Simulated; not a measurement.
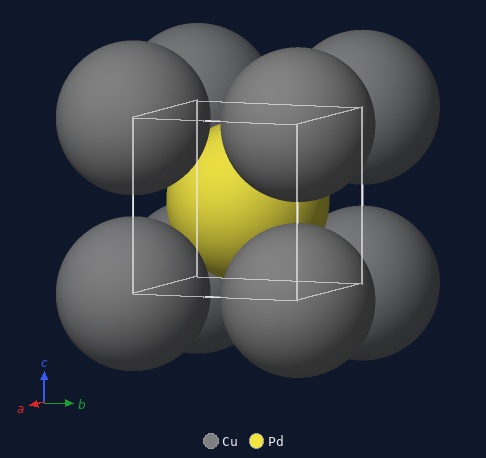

Drawn in the space-filling manner and seen slightly off an axis. The conventional unit cell is outlined; an atom on or near a face, edge or corner is repeated at each equivalent position.

CuPd, caesium chloride (CsCl, B2) type, space group Pm-3m (No. 221), a = 3.015 Å, b = 3.015 Å, c = 3.015 Å, α = 90.00°, β = 90.00°, γ = 90.00°. Starting structure: a structure as deposited in the Crystallography Open Database. Earlier steps of the study may have refined or changed the cell and positions. The program was used for an electronic-structure calculation on it.

This one geometry was computed with an electronic-structure code (DFT, plane waves, PAW) at four levels of theory: PBE with spin-orbit coupling, PBEsol, r2SCAN and PBE.

Which level gives the highest pressure at this volume, and what does that say about its equilibrium volume?

Highest: PBE with spin-orbit coupling (0.0 GPa) and PBE (0.0 GPa), which points to the largest equilibrium volume. Lowest, with the smallest volume: PBEsol (-8.6 GPa). Levels within 0.5 GPa of each other can't be told apart.

How does the band gap change with the level of theory?

All levels give a metal.

Collect the results in a table.

| level | cutoff (eV) | k-mesh of the run's cell | gap (eV) | pressure (GPa) |
| --- | --- | --- | --- | --- |
| PBE with spin-orbit coupling | 420 | 14×14×14 | metal | 0.0 |
| PBEsol | 420 | 14×14×14 | metal | -8.6 |
| r2SCAN | 500 | 14×14×14 | metal | -5.5 |
| PBE | 420 | 14×14×14 | metal | 0.0 |

Gaps are taken on the k-mesh, the band path or extra points of each run.

Wall-clock times with 2 atoms in the input: PBE single point, 25 s; PBEsol single point, 25 s; r2SCAN single point, 38 s; PBE single point with spin-orbit coupling, 63 s. They ran on one thread (processor not recorded). Launch command: `dft run input.yaml --threads 1 --pin off --max-ram 2560MiB --backend cpu --events-out ev --progress --plain --runs-dir out`. The times give a sense of scale, and aren't a controlled comparison. The program was a development build.
